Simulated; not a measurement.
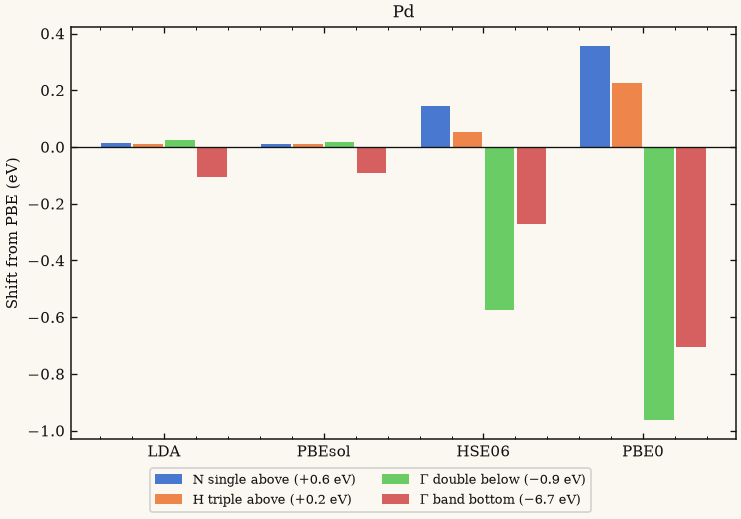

Levels near the Fermi level of bcc Pd, space group Im-3m, 1 atom in the primitive cell (cubic a = 3.145 Å), a metal, by five methods on one cell, as shifts from PBE. Each level is counted from the Fermi level of its run and named by k point, degeneracy (spin aside) and side; the legend gives its PBE energy; the band bottom is the lowest valence level above the core-like shells.

Question: Which method departs most from PBE, and how?

Answer: PBE0: it moves N single above by +0.36 eV, H triple above by +0.22 eV, Γ double below by −0.96 eV and Γ band bottom by −0.70 eV. Exact exchange pushes filled levels down from the Fermi level and so widens the occupied bands.

Question: How does the occupied bandwidth compare?

Answer: The Fermi level lies 6.84 eV (LDA), 6.73 eV (PBE), 6.82 eV (PBEsol), 7.00 eV (HSE06) and 7.43 eV (PBE0) above the band bottom.

```
method  N single above (eV)  H triple above (eV)  Γ double below (eV)  Γ band bottom (eV)
   LDA                 0.58                 0.22                −0.85               −6.84
   PBE                 0.57                 0.21                −0.87               −6.73
PBEsol                 0.58                 0.22                −0.85               −6.82
 HSE06                 0.71                 0.27                −1.45               −7.00
  PBE0                 0.93                 0.44                −1.84               −7.43
```

Settings. LDA: built-in PAW, 12×12×12 k mesh, 420 eV cutoff, Fermi-Dirac smearing of 0.05 eV. PBE: built-in PAW, 12×12×12 k mesh, 420 eV cutoff, Fermi-Dirac smearing of 0.05 eV. PBEsol: built-in PAW, 12×12×12 k mesh, 420 eV cutoff, Fermi-Dirac smearing of 0.05 eV. HSE06: built-in PAW, 8×8×8 k mesh, 420 eV cutoff, Fermi-Dirac smearing of 0.05 eV. PBE0: built-in PAW, 8×8×8 k mesh, 420 eV cutoff, Fermi-Dirac smearing of 0.05 eV. No run carries moments or holds spin-orbit coupling.

This isn't the form of Pd at room conditions, which is fcc. LDA, PBEsol, HSE06 and PBE0: the PAW data sets were made with another functional. HSE06 and PBE0: the k mesh is thin for exact exchange. PBE0: unscreened exact exchange wrongly thins out the states at the Fermi level of a metal. The meshes or smearings differ, which moves the Fermi levels.

Wall times: PBE single point, 0.58 s on 2 threads; PBEsol band structure, 1.3 s on 2 threads; LDA single point, 2.2 s on 2 threads; HSE06 single point, 12 s on one NVIDIA H100 GPU, with 2 threads; PBE0 single point, 43 s on one NVIDIA H100 GPU, with 2 threads. They ran on 2 threads of various AMD EPYC, Arm Neoverse and Intel Xeon processors, plus one NVIDIA H100 GPU for 2 of the runs. Each time covers all that its run computed. The hosts were shared with other jobs. The program was a development build.
